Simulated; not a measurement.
```
Rb Pd Br
1.0
    10.70533    0.00000    0.00000
     0.00000   10.70533    0.00000
     0.00000    0.00000   10.70533
Rb Pd Br
8 4 24
Direct
  0.25000 0.25000 0.25000
  0.75000 0.75000 0.25000
  0.75000 0.25000 0.75000
  0.25000 0.75000 0.75000
  0.75000 0.25000 0.25000
  0.25000 0.75000 0.25000
  0.25000 0.25000 0.75000
  0.75000 0.75000 0.75000
  0.00000 0.00000 0.00000
  0.50000 0.50000 0.00000
  0.50000 0.00000 0.50000
  0.00000 0.50000 0.50000
  0.23421 0.00000 0.00000
  0.73421 0.50000 0.00000
  0.73421 0.00000 0.50000
  0.23421 0.50000 0.50000
  0.00000 0.23421 0.00000
  0.50000 0.73421 0.00000
  0.50000 0.23421 0.50000
  0.00000 0.73421 0.50000
  0.76579 0.00000 0.00000
  0.26579 0.50000 0.00000
  0.26579 0.00000 0.50000
  0.76579 0.50000 0.50000
  0.50000 0.26579 0.00000
  0.00000 0.76579 0.00000
  0.00000 0.26579 0.50000
  0.50000 0.76579 0.50000
  0.00000 0.00000 0.23421
  0.50000 0.50000 0.23421
  0.50000 0.00000 0.73421
  0.00000 0.50000 0.73421
  0.50000 0.00000 0.26579
  0.00000 0.50000 0.26579
  0.00000 0.00000 0.76579
  0.50000 0.50000 0.76579
```

Space group Fm-3m; started from the database_225 prototype, which need not be the ambient phase.

Method: DFT PBE, scalar-relativistic, plane waves, PAW.

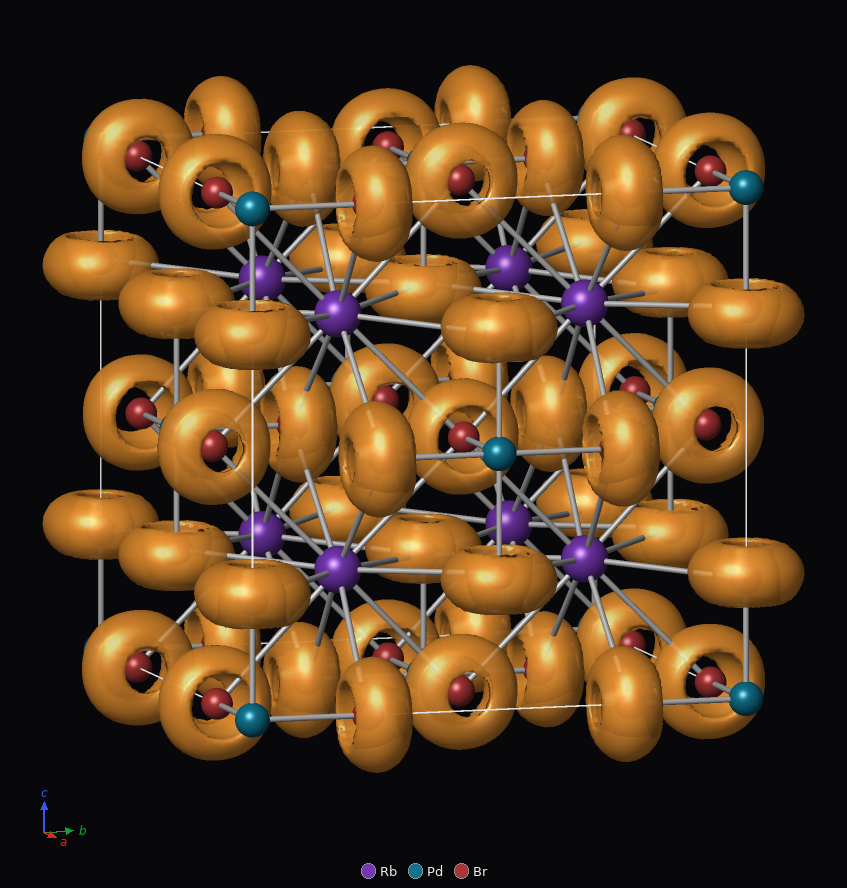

Rb2PdBr6. Isosurface of the electron localisation function at 0.85 (orange), seen slightly off an axis. Only the valence region is drawn (cores and ρ < 0.01 e/Å³ removed). Sticks mark near contacts.

Q: Where are the electrons localised?

A: The ELF exceeds this value in 24 regions wrapped around Br (the valence shell of each), counted in one cell of 36 atoms. Any copies at cell faces, edges or corners count once.

Values along the shortest contacts:
Pd–Br (2.51 Å): the ELF is about 0.45 at the midpoint. Rb–Br (3.79 Å): the ELF is about 0.05 at the midpoint: an ionic contact with no shared pair.

The PBE cell relaxation behind this (9 atoms in its input) took 33 s on one thread of Arm Neoverse V2, with a peak memory of 0.61 GiB. Launch command: `dft run input.yaml --threads 1 --pin off --max-ram 2560MiB --backend cpu --events-out ev --progress --plain --runs-dir out`. The host was shared, and the program was a development build.
